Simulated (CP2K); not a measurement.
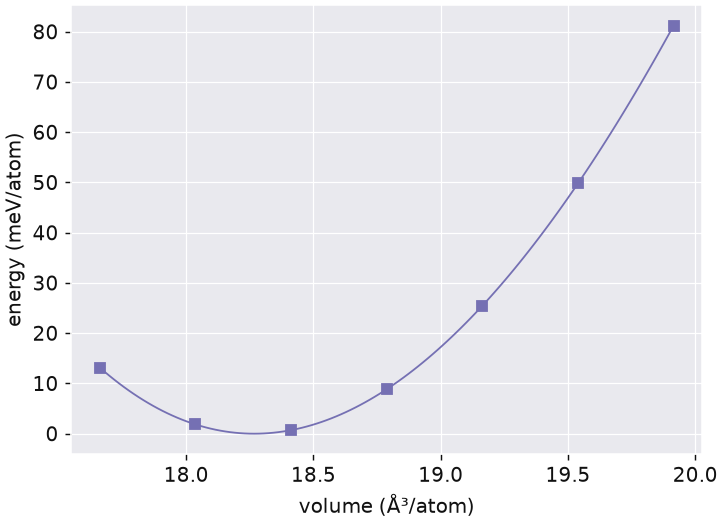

The plot gives the computed energy against volume.

How it was computed, with CP2K 2026.2: DFT in Gaussian orbitals with a plane-wave density, no spin polarisation; energies at scaled volumes of the given cell, shape and fractions fixed, counted from the fit's minimum, third-order Birch-Murnaghan fit. Level: PBEsol.

For which of these solids was it computed?
A. NbAs, I4_1md (No. 109)
B. Ta, Fm-3m (No. 225)
C. TlBi₂, P6/mmm (No. 191)
D. Sn, I4/mmm (No. 139)

Answer. B, Ta: energy from 0.70 meV/atom to 81.23 meV/atom, V0 18.27 Å³/atom, B0 199 GPa. The others give: TlBi₂, energy from 0.37 meV/atom to 20.35 meV/atom, V0 31.57 Å³/atom, B0 45.7 GPa; Sn, energy from 0.07 meV/atom to 33.76 meV/atom, V0 28.01 Å³/atom, B0 48.1 GPa; NbAs, energy from 0.56 meV/atom to 48.54 meV/atom, V0 17.53 Å³/atom, B0 174 GPa.

For NbAs, limits of the calculation: the atomic fractions, and in a volume scan the shape, are frozen while scaling, which makes layered, chain and framework solids too stiff.

For Sn, limits of the calculation: the atomic fractions, and in a volume scan the shape, are frozen while scaling, which makes layered, chain and framework solids too stiff.

For TlBi₂, limits of the calculation: spin-orbit coupling left out, heavy elements; the atomic fractions, and in a volume scan the shape, are frozen while scaling, which makes layered, chain and framework solids too stiff.

Timing: 4 timed runs behind this (PBEsol equation of state) needed 93 s to 8.6 min of wall time each, on 1 to 4 threads of various Arm Neoverse and Intel Xeon processors. The hosts were shared with other jobs, which can slow a run.
